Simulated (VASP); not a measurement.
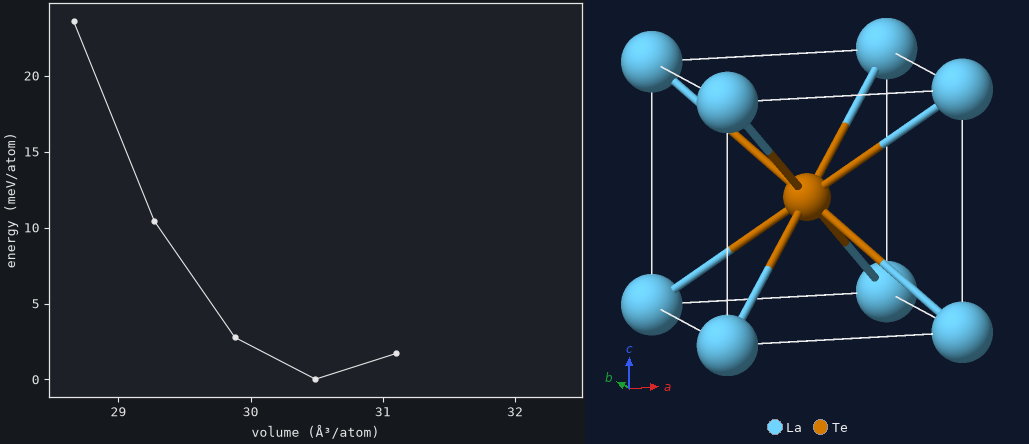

Plotted: energy against volume for LaTe, space group Pm-3m (No. 221). The conventional cell is drawn beside the plot.

Cell as given: a = 3.936 Å, b = 3.936 Å, c = 3.936 Å, α = 90.00°, β = 90.00°, γ = 90.00°; 2 atoms.

How it was computed, with VASP 6.6.1: plane-wave DFT, no spin polarisation; energies at scaled volumes of the given cell, shape and fractions fixed, counted from the fit's minimum, third-order Birch-Murnaghan fit. Level: PBE.

| setting | value |
| --- | --- |
| k mesh | 7×7×7 |
| occupations | Fermi–Dirac |
| smearing width | 0.05 eV |
| potentials | VASP PAW PBE potentials, recommended |
| wave cutoff | 520 eV |

The points at volume 31.71 Å³/atom and 32.32 Å³/atom are left out of the plot. What values does the calculation give there?

```csv
volume (Å³/atom),energy (meV/atom)
31.71,7.37
32.32,16.61
```

Wall-clock times with 2 atoms in the input: PBE single point, 25 s; PBE equation of state (6 runs), 23 s to 3.1 min each. They ran on one MPI rank of AMD EPYC 7R43 (Zen 3). Launch command: `mpirun -np 1 vasp_std > vasp.out`. This isn't a like-for-like benchmark. The hosts were shared with other jobs.
